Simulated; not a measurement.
Geometry relaxation of SiO2 (part 1 of 3)

SiO2 (P4₁2₁2, 12 atoms in the cell), computed with DFT, PBE, plane waves, PAW, no spin polarisation.

The structure derives from a Materials Project entry. Figures and captions count atoms from 1; the log counts them from 0 in places.

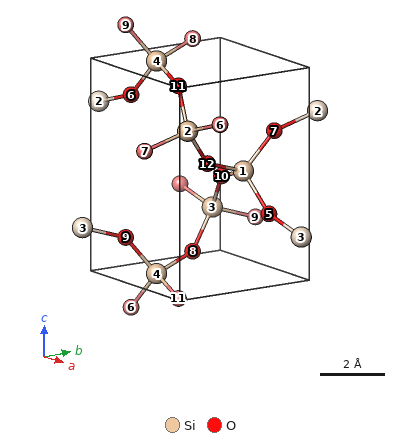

The structure as given in the input (ball-and-stick view of the cell of the calculation, seen at an oblique angle; neighbours outside the cell are drawn fainter; atoms are numbered from 1 in the order of the input). An atom can appear more than once, as a periodic image. Near neighbours in the periodic cell (some may lie outside the picture): Si has 4 O at 1.61 Å; O has 2 Si at 1.61 Å.

## Summary

| quantity | value |
| --- | --- |
| outcome | converged |
| space group (tolerance 0.01 Å) | P4₁2₁2 (92) |
| electrons treated | 64 |
| free energy | −7096.3414 eV |
| Fermi energy | 3.595 eV |
| gap on the k-point mesh | 5.50 eV |
| pressure | 0.00 GPa |
| final volume | 184.79 Å³ |
| largest force (length of the vector) at the end | 0.001 eV/Å |
| final cell | a = 5.093 Å, b = 5.093 Å, c = 7.125 Å, α = 90.00°, β = 90.00°, γ = 90.00° |
| hardware | 4 threads of Intel Xeon (Sapphire Rapids), 32 GiB of memory available, shared host |
| wall time | 4.5 s (CPU time 15 s) |
| peak memory | 0.48 GiB |

## Remarks

Settings noted for this run: kpoints.mp_grid.grid set to [2, 2, 1] (from [6, 6, 4]). These settings are looser than, or depart from, a standard set-up, so the numbers are not reference values for this system. The mesh needn't hold the band edges, so the true gap of this method can differ.

## The input
```yaml
crystal:
  lattice:
    - [4.99264721, 0.0, 0.0]
    - [0.0, 4.99264721, 0.0]
    - [0.0, 0.0, 6.93392642]
  atoms:
    - { symbol: Si, position: [0.6986584, 0.6986584, 0.5] }
    - { symbol: Si, position: [0.8013416, 0.1986584, 0.75] }
    - { symbol: Si, position: [0.1986584, 0.8013416, 0.25] }
    - { symbol: Si, position: [0.3013416, 0.3013416, 0.0] }
    - { symbol: O, position: [0.89356859, 0.76138645, 0.32010849] }
    - { symbol: O, position: [0.10643141, 0.23861355, 0.82010849] }
    - { symbol: O, position: [0.76138645, 0.89356859, 0.67989151] }
    - { symbol: O, position: [0.26138645, 0.60643141, 0.07010849] }
    - { symbol: O, position: [0.23861355, 0.10643141, 0.17989151] }
    - { symbol: O, position: [0.39356859, 0.73861355, 0.42989151] }
    - { symbol: O, position: [0.60643141, 0.26138645, 0.92989151] }
    - { symbol: O, position: [0.73861355, 0.39356859, 0.57010849] }
basis:
  ecutwfc: 420
kpoints:
  mp_grid: { grid: [2, 2, 1] }
hamiltonian:
  xc: pbe
scf:
  occupations: { method: gaussian, width: 0.02 }
output:
  forces: true
  eigenvalues: true
  stress: true
relax:
  adjacent_minimum: "off"
  f_tol: 0.005
  max_steps: 80
  cell: { stress_tol: 0.05 }
```

Launched with:
```bash
dft run input.yaml --threads 4 --pin off --max-ram 10240MiB --backend cpu --events-out ev --progress --plain --runs-dir out
```

## Output
```
The last accepted step is kept in [file] (removed where the run ends without a failure and the disk answers)
Engine: dft, x86_64-unknown-linux-gnu
Pseudopotentials: kind: paw
Pseudopotential: Si, paw, valence charge 4, recommended cutoff 420 eV (normal), Si.paw
Pseudopotential: O, paw, valence charge 6, recommended cutoff 420 eV (normal), O.paw
Functional definition: PBE
  parameter kappa = 0.804
  parameter beta = 0.06672455060314922
  exchange = pbe_x(kappa = kappa, mu = beta*pi^2/3)
  correlation = pbe_c(beta = beta)
Crystal: 12 atoms, lattice volume = 172.839 Å³
Basis set: ecut = 420 eV, 3379 PW (Γ), exchange–correlation on 72×72×96 points (8 copies of the dense FFT grid, shifted against one another)
Bands: 44, of which v1, the nominal top of the filled ones, is band 32 counted from 1 (31 counted from 0)
Symmetry: 8 space group operations
Space group: P41212 (ITA 92), of the structure as read, at distance tolerance 5.6e-5 Å
k-points: 3 of 4
Non-local potential: Si, projectors of the file, l = 0: 2, l = 1: 2, l = 2: 2
Non-local potential: O, projectors of the file, l = 0: 2, l = 1: 2, l = 2: 1
PAW form: soft (Blöchl's): semilocal exchange-correlation on the pseudo side does not see the compensation charge
PAW one-centre angular grid: Si, 110 points (default); XC on 64 Gauss nodes
PAW one-centre angular grid: O, 110 points (default); XC on 64 Gauss nodes
Initial density: superposition of atomic densities (neutral atoms: chi_scale 0, normalization atom), corrected by the library's trained network
Initial wavefunctions: pseudopotential atomic-orbital guess
Functional: x = pbe(κ = 0.804, μ = 0.2195149727645171), c = pbe(β = 0.06672455060314922)
SCF iter   1: F=—  HF=-7096.247115 eV  |F-HF|=—  |Δ(HF+E_count)|=         —  Δρ=1.09e-3  dr2=5.18e-4  ethr=1.77e-3  ⟨swp⟩=7.3  Hψ=702  notcnv=0
preconditioner: auto → Resta (q_TF=auto, 2.312 Å⁻¹)  ε∞=2.8  [insulator: Δε(μ)=5.709 eV  Ē_g=16.770 eV  σ=0.020 eV  W_gap=1.00  n_scr=36 (ndim 8)  ℏωp=22.6 eV  f_vac=0.227  D(μ)=0.00/eV (n_scr^D=0)  ε∞_Penn≈2.8]
SCF iter   2: F=—  HF=-7096.250435 eV  |F-HF|=—  |Δ(HF+E_count)|=   3.32e-3  Δρ=5.81e-4  dr2=1.78e-4  ethr=8.09e-7  ⟨swp⟩=2.7  Hψ=302  notcnv=0  defer=13
SCF iter   3: F=—  HF=-7096.251365 eV  |F-HF|=—  |Δ(HF+E_count)|=   9.30e-4  Δρ=1.07e-4  dr2=1.07e-5  ethr=2.78e-7  ⟨swp⟩=2.0  Hψ=236  notcnv=0  defer=13
SCF iter   4: F=—  HF=-7096.251896 eV  |F-HF|=—  |Δ(HF+E_count)|=   5.31e-4  Δρ=4.30e-5  dr2=1.55e-6  ethr=1.67e-8  ⟨swp⟩=2.0  Hψ=195  notcnv=0  defer=13
SCF iter   5: F=—  HF=-7096.251897 eV  |F-HF|=—  |Δ(HF+E_count)|=   8.81e-7  Δρ=1.91e-5  dr2=3.73e-7  ethr=2.42e-9  ⟨swp⟩=2.0  Hψ=191  notcnv=0  defer=13
SCF iter   6: F=-7096.251898 eV  HF=-7096.251898 eV  |F-HF|=1.09e-8  |Δ(HF+E_count)|=   3.51e-7  Δρ=1.76e-6  dr2=6.53e-9  ethr=1.56e-10  ⟨swp⟩=11.0  Hψ=621  notcnv=0
SCF 1 converged in 6 iterations: F = -7096.251898 eV  dr2 = 6.53e-9
  greatest PAW one-centre occupation: 0.862 electrons in one spin orbital (limit 2), on the O atom at site 10 (counted from 0), in its partial waves of l = 0
relax step   1: F+E_penalty+E_count = -7096.25189762 eV  Δ(F+E_penalty+E_count) = +0.000e0 eV  max|allowed force component| = 2.497e-1 eV/Å  Δτ_max = 0.0000 Å  P = +4.709 GPa  Ω = 172.839 Å³  (6 SCF iters, dr2 threshold 1.00e-7 eV, accepted)
Crystal: 12 atoms, lattice volume = 175.944 Å³
Basis set: ecut = 420 eV, 3467 PW (Γ), exchange–correlation on 72×72×96 points (8 copies of the dense FFT grid, shifted against one another)
Initial density: handed on by an earlier stage of this run
Initial wavefunctions: those handed on with the density
iter 1 solved again at ethr=3.10e-5 eV; its pass at ethr=3.10e-3 eV (dr2=1.98e-2 eV) is discarded
SCF iter   1: F=—  HF=-7096.302774 eV  |F-HF|=—  |Δ(HF+E_count)|=         —  Δρ=3.71e-3  dr2=2.02e-2  ethr=3.10e-5  ⟨swp⟩=3.3  Hψ=584  notcnv=0
preconditioner: auto → Resta (q_TF=auto, 2.305 Å⁻¹)  ε∞=2.8  [insulator: Δε(μ)=5.591 eV  Ē_g=16.610 eV  σ=0.020 eV  W_gap=1.00  n_scr=36 (ndim 8)  ℏωp=22.4 eV  f_vac=0.239  D(μ)=0.00/eV (n_scr^D=0)  ε∞_Penn≈2.8]
SCF iter   2: F=—  HF=-7096.297402 eV  |F-HF|=—  |Δ(HF+E_count)|=   5.37e-3  Δρ=1.50e-3  dr2=2.27e-3  ethr=3.10e-5  ⟨swp⟩=3.0  Hψ=247  notcnv=0
SCF iter   3: F=—  HF=-7096.297064 eV  |F-HF|=—  |Δ(HF+E_count)|=   3.38e-4  Δρ=6.58e-4  dr2=5.95e-4  ethr=3.55e-6  ⟨swp⟩=1.0  Hψ=132  notcnv=0
SCF iter   4: F=—  HF=-7096.297615 eV  |F-HF|=—  |Δ(HF+E_count)|=   5.51e-4  Δρ=9.06e-5  dr2=1.14e-5  ethr=9.30e-7  ⟨swp⟩=2.0  Hψ=228  notcnv=0
SCF iter   5: F=-7096.297622 eV  HF=-7096.297622 eV  |F-HF|=1.18e-7  |Δ(HF+E_count)|=   7.81e-6  Δρ=1.73e-5  dr2=3.23e-7  ethr=1.87e-9  ⟨swp⟩=9.0  Hψ=695  notcnv=0
SCF 2 converged in 5 iterations: F = -7096.297622 eV  dr2 = 3.23e-7
  greatest PAW one-centre occupation: 0.861 electrons in one spin orbital (limit 2), on the O atom at site 8 (counted from 0), in its partial waves of l = 0
relax step   2: F+E_penalty+E_count = -7096.29762248 eV  Δ(F+E_penalty+E_count) = -4.572e-2 eV  max|allowed force component| = 1.058e-1 eV/Å  Δτ_max = 0.0120 Å  P = +2.346 GPa  Ω = 175.944 Å³  energy of the carried Pulay correction = -1.003e-2 eV  (5 SCF iters, dr2 threshold 1.20e-6 eV, accepted)
Crystal: 12 atoms, lattice volume = 179.688 Å³
Basis set: ecut = 420 eV, 3531 PW (Γ), exchange–correlation on 72×72×96 points (8 copies of the dense FFT grid, shifted against one another)
iter 1 solved again at ethr=4.40e-5 eV; its pass at ethr=3.10e-3 eV (dr2=2.81e-2 eV) is discarded
SCF iter   1: F=—  HF=-7096.314532 eV  |F-HF|=—  |Δ(HF+E_count)|=         —  Δρ=4.41e-3  dr2=2.76e-2  ethr=4.40e-5  ⟨swp⟩=3.0  Hψ=607  notcnv=0
preconditioner: auto → Resta (q_TF=auto, 2.297 Å⁻¹)  ε∞=2.8  [insulator: Δε(μ)=5.495 eV  Ē_g=16.466 eV  σ=0.020 eV  W_gap=1.00  n_scr=36 (ndim 8)  ℏωp=22.2 eV  f_vac=0.247  D(μ)=0.00/eV (n_scr^D=0)  ε∞_Penn≈2.8]
SCF iter   2: F=—  HF=-7096.307820 eV  |F-HF|=—  |Δ(HF+E_count)|=   6.71e-3  Δρ=1.96e-3  dr2=3.64e-3  ethr=4.32e-5  ⟨swp⟩=3.0  Hψ=255  notcnv=0
SCF iter   3: F=—  HF=-7096.307394 eV  |F-HF|=—  |Δ(HF+E_count)|=   4.26e-4  Δρ=8.12e-4  dr2=8.57e-4  ethr=5.68e-6  ⟨swp⟩=1.0  Hψ=132  notcnv=0
SCF iter   4: F=—  HF=-7096.307945 eV  |F-HF|=—  |Δ(HF+E_count)|=   5.51e-4  Δρ=1.13e-4  dr2=1.75e-5  ethr=1.34e-6  ⟨swp⟩=2.0  Hψ=228  notcnv=0
SCF iter   5: F=-7096.307957 eV  HF=-7096.307956 eV  |F-HF|=2.62e-7  |Δ(HF+E_count)|=   1.17e-5  Δρ=1.96e-5  dr2=5.26e-7  ethr=1.87e-9  ⟨swp⟩=6.3  Hψ=734  notcnv=0
SCF 3 converged in 5 iterations: F = -7096.307957 eV  dr2 = 5.26e-7
  greatest PAW one-centre occupation: 0.861 electrons in one spin orbital (limit 2), on the O atom at site 11 (counted from 0), in its partial waves of l = 0
relax step   3: F+E_penalty+E_count = -7096.30795660 eV  Δ(F+E_penalty+E_count) = -1.033e-2 eV  max|allowed force component| = 3.042e-2 eV/Å  Δτ_max = 0.0177 Å  P = -0.075 GPa  Ω = 179.688 Å³  energy of the carried Pulay correction = -2.189e-2 eV  (5 SCF iters, dr2 threshold 1.20e-6 eV, accepted)
Crystal: 12 atoms, lattice volume = 180.866 Å³
Basis set: ecut = 420 eV, 3563 PW (Γ), exchange–correlation on 72×72×96 points (8 copies of the dense FFT grid, shifted against one another)
iter 1 solved again at ethr=1.06e-5 eV; its pass at ethr=3.10e-3 eV (dr2=6.77e-3 eV) is discarded
SCF iter   1: F=—  HF=-7096.307654 eV  |F-HF|=—  |Δ(HF+E_count)|=         —  Δρ=2.58e-3  dr2=7.54e-3  ethr=1.06e-5  ⟨swp⟩=3.7  Hψ=635  notcnv=0
preconditioner: auto → Resta (q_TF=auto, 2.295 Å⁻¹)  ε∞=2.8  [insulator: Δε(μ)=5.536 eV  Ē_g=16.505 eV  σ=0.020 eV  W_gap=1.00  n_scr=36 (ndim 8)  ℏωp=22.1 eV  f_vac=0.248  D(μ)=0.00/eV (n_scr^D=0)  ε∞_Penn≈2.8]
SCF iter   2: F=—  HF=-7096.305981 eV  |F-HF|=—  |Δ(HF+E_count)|=   1.67e-3  Δρ=1.36e-3  dr2=1.91e-3  ethr=1.06e-5  ⟨swp⟩=2.0  Hψ=200  notcnv=0
SCF iter   3: F=—  HF=-7096.305652 eV  |F-HF|=—  |Δ(HF+E_count)|=   3.30e-4  Δρ=2.02e-4  dr2=4.98e-5  ethr=2.98e-6  ⟨swp⟩=2.3  Hψ=205  notcnv=0
SCF iter   4: F=—  HF=-7096.306119 eV  |F-HF|=—  |Δ(HF+E_count)|=   4.68e-4  Δρ=8.26e-5  dr2=7.82e-6  ethr=7.77e-8  ⟨swp⟩=2.0  Hψ=218  notcnv=0
SCF iter   5: F=—  HF=-7096.306120 eV  |F-HF|=—  |Δ(HF+E_count)|=   7.73e-7  Δρ=1.79e-5  dr2=4.57e-7  ethr=1.22e-8  ⟨swp⟩=2.0  Hψ=191  notcnv=0
SCF iter   6: F=-7096.306121 eV  HF=-7096.306121 eV  |F-HF|=1.40e-8  |Δ(HF+E_count)|=   5.89e-7  Δρ=1.73e-6  dr2=7.96e-9  ethr=1.02e-10  ⟨swp⟩=7.7  Hψ=656  notcnv=0
SCF 4 converged in 6 iterations: F = -7096.306121 eV  dr2 = 7.96e-9
relax step   4: F+E_penalty+E_count = -7096.30612085 eV  Δ(F+E_penalty+E_count) = +1.836e-3 eV  max|allowed force component| = 6.972e-3 eV/Å  Δτ_max = 0.0177 Å  P = +0.026 GPa  Ω = 180.866 Å³  energy of the carried Pulay correction = -2.557e-2 eV  (6 SCF iters, dr2 threshold 6.52e-8 eV, accepted)
Crystal: 12 atoms, lattice volume = 181.336 Å³
iter 1 solved again at ethr=1.61e-6 eV; its pass at ethr=3.10e-3 eV (dr2=1.03e-3 eV) is discarded
SCF iter   1: F=—  HF=-7096.304710 eV  |F-HF|=—  |Δ(HF+E_count)|=         —  Δρ=9.82e-4  dr2=1.08e-3  ethr=1.61e-6  ⟨swp⟩=3.3  Hψ=560  notcnv=0
preconditioner: auto → Resta (q_TF=auto, 2.294 Å⁻¹)  ε∞=2.8  [insulator: Δε(μ)=5.531 eV  Ē_g=16.502 eV  σ=0.020 eV  W_gap=1.00  n_scr=36 (ndim 8)  ℏωp=22.1 eV  f_vac=0.249  D(μ)=0.00/eV (n_scr^D=0)  ε∞_Penn≈2.8]
SCF iter   2: F=—  HF=-7096.304484 eV  |F-HF|=—  |Δ(HF+E_count)|=   2.26e-4  Δρ=5.22e-4  dr2=2.68e-4  ethr=1.61e-6  ⟨swp⟩=2.0  Hψ=208  notcnv=0
SCF iter   3: F=—  HF=-7096.304445 eV  |F-HF|=—  |Δ(HF+E_count)|=   3.91e-5  Δρ=1.13e-4  dr2=1.60e-5  ethr=4.19e-7  ⟨swp⟩=2.7  Hψ=217  notcnv=0
SCF iter   4: F=—  HF=-7096.304861 eV  |F-HF|=—  |Δ(HF+E_count)|=   4.16e-4  Δρ=2.98e-5  dr2=9.04e-7  ethr=2.50e-8  ⟨swp⟩=2.0  Hψ=208  notcnv=0
SCF iter   5: F=—  HF=-7096.304859 eV  |F-HF|=—  |Δ(HF+E_count)|=   1.78e-6  Δρ=5.90e-6  dr2=5.08e-8  ethr=1.41e-9  ⟨swp⟩=2.7  Hψ=229  notcnv=0
SCF iter   6: F=-7096.304859 eV  HF=-7096.304859 eV  |F-HF|=1.60e-9  |Δ(HF+E_count)|=   8.51e-8  Δρ=5.92e-7  dr2=8.07e-10  ethr=4.75e-12  ⟨swp⟩=4.0  Hψ=601  notcnv=0
SCF 5 converged in 6 iterations: F = -7096.304859 eV  dr2 = 8.07e-10
  greatest PAW one-centre occupation: 0.860 electrons in one spin orbital (limit 2), on the O atom at site 10 (counted from 0), in its partial waves of l = 0
relax step   5: F+E_penalty+E_count = -7096.30485912 eV  Δ(F+E_penalty+E_count) = +1.262e-3 eV  max|allowed force component| = 8.472e-4 eV/Å  Δτ_max = 0.0065 Å  P = +0.002 GPa  Ω = 181.336 Å³  energy of the carried Pulay correction = -2.703e-2 eV  (6 SCF iters, dr2 threshold 3.04e-9 eV, accepted)
Initial wavefunctions: pseudopotential atomic-orbital guess (no wavefunctions were taken with the density)
iter 1 solved again at ethr=4.78e-7 eV; its pass at ethr=3.10e-3 eV (dr2=3.06e-4 eV) is discarded
SCF iter   1: F=—  HF=-7096.337834 eV  |F-HF|=—  |Δ(HF+E_count)|=         —  Δρ=4.68e-4  dr2=5.25e-5  ethr=4.78e-7  ⟨swp⟩=4.0  Hψ=1029  notcnv=0
preconditioner: auto → Resta (q_TF=auto, 2.294 Å⁻¹)  ε∞=2.8  [insulator: Δε(μ)=5.530 eV  Ē_g=16.502 eV  σ=0.020 eV  W_gap=1.00  n_scr=36 (ndim 8)  ℏωp=22.1 eV  f_vac=0.248  D(μ)=0.00/eV (n_scr^D=0)  ε∞_Penn≈2.8]
SCF iter   2: F=—  HF=-7096.340386 eV  |F-HF|=—  |Δ(HF+E_count)|=   2.55e-3  Δρ=2.20e-4  dr2=1.21e-5  ethr=8.21e-8  ⟨swp⟩=2.0  Hψ=233  notcnv=0
SCF iter   3: F=—  HF=-7096.341203 eV  |F-HF|=—  |Δ(HF+E_count)|=   8.17e-4  Δρ=6.79e-5  dr2=9.60e-7  ethr=1.90e-8  ⟨swp⟩=2.0  Hψ=191  notcnv=0
SCF iter   4: F=—  HF=-7096.341280 eV  |F-HF|=—  |Δ(HF+E_count)|=   7.69e-5  Δρ=3.28e-6  dr2=7.70e-9  ethr=1.50e-9  ⟨swp⟩=2.0  Hψ=228  notcnv=0
SCF iter   5: F=-7096.341280 eV  HF=-7096.341280 eV  |F-HF|=3.98e-10  |Δ(HF+E_count)|=   3.55e-8  Δρ=2.31e-7  dr2=5.87e-11  ethr=1.00e-12  ⟨swp⟩=5.0  Hψ=637  notcnv=0
SCF 6 converged in 5 iterations: F = -7096.341280 eV  dr2 = 5.87e-11
  greatest PAW one-centre occupation: 0.860 electrons in one spin orbital (limit 2), on the O atom at site 9 (counted from 0), in its partial waves of l = 0
relax step   6: F+E_penalty+E_count = -7096.34127974 eV  Δ(F+E_penalty+E_count) = -3.642e-2 eV  max|allowed force component| = 1.245e-3 eV/Å  Δτ_max = 0.0000 Å  P = +0.358 GPa  Ω = 181.336 Å³  stress off target by 3.76e-1 GPa  SCF on the basis re-selected at this cell (its energy is not comparable with the rows above)  (5 SCF iters)
basis re-selected at this cell: Δ(F+E_penalty+E_count) = -3.642e-2 eV, ΔP = +0.356 GPa vs the last step (what re-selecting the basis moved, of the pressure what is left beyond the Pulay correction that the steps carried, after the strain that the cell walked since its last selection, with what the two solves' SCF thresholds leave and, on support functions, any second-order correction that the steps lacked; it is no measure of the basis error at this ecutwfc). This SCF's stress stands 3.76e-1 GPa from its target on what of the cell is left free (relax.cell.stress_tol is 5.00e-2 GPa) and its largest allowed force component is 1.24e-3 eV/Å (relax.f_tol is 5.00e-3 eV/Å): not within both, so this SCF does not close the relaxation
```
